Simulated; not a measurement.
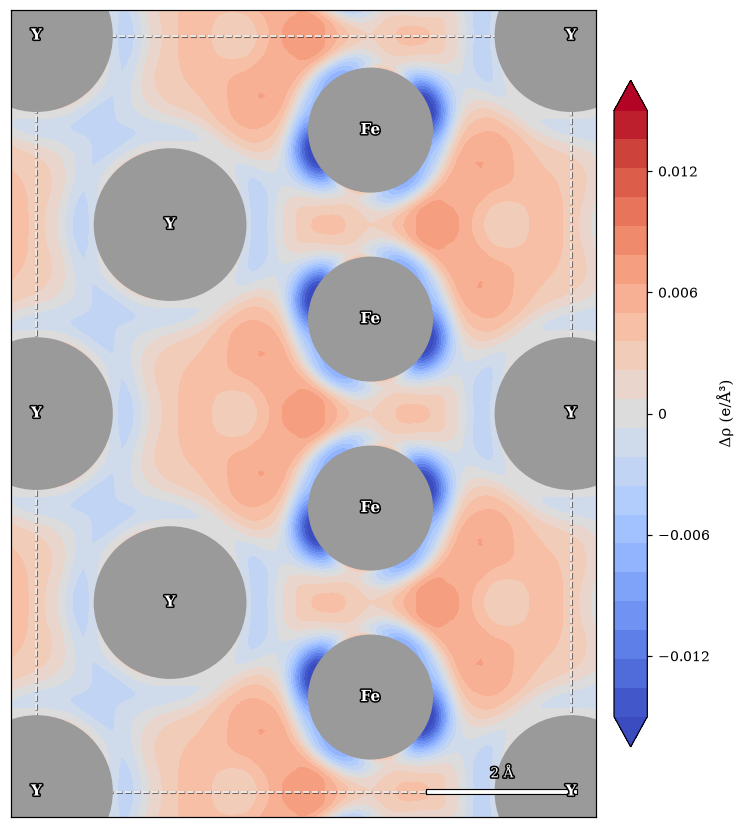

YFe2: difference of two self-consistent densities at the same geometry, ρ(r2SCAN) − ρ(PBE), on the (110) plane of the conventional cell of the magnetic structure. Grey discs cover the cores, where the PAW densities can't be compared. Cores are masked to 1.0 Å (Y) and 0.9 Å (Fe).

Space group Fd-3m; spin-polarised. r2SCAN tends to overestimate the moments of metals. The cell comes from a database of computed structures, not from a measurement.

Both runs: unnamed code, scalar-relativistic, plane waves and PAW, same cutoff, k-points and PAW files (made with PBE).

**What differs between the two levels of theory?**

Against PBE, and outside the masked cores, the largest gain, 0.008 e/Å³, lies 1.6 Å from an iron nucleus, and the largest loss lies at the edge of the masked core of Fe.
- Bader charges are Y +1.31 and Fe −0.66 e with PBE and Y +1.39 and Fe −0.69 e with r2SCAN. Among metals such charges hang on how the charge between the atoms is shared out.
- At this volume the pressure is −3 GPa with PBE and 0 GPa with r2SCAN.
- The integrated |spin density| goes from 10.1 to 13.3 μB in the cell of the calculation, and part of the map comes from this change.

Timing: of two timed runs behind this (inputs of 6 atoms), the shorter took 72 s of wall time and the longer 1.9 min, on 2 threads of Arm Neoverse N1. Launch command: `dft run input.yaml --threads 2 --pin off --max-ram 4096MiB --backend cpu --events-out ev --progress --plain --runs-dir out`. The hosts were shared, so the times are rough. The program was a development build.
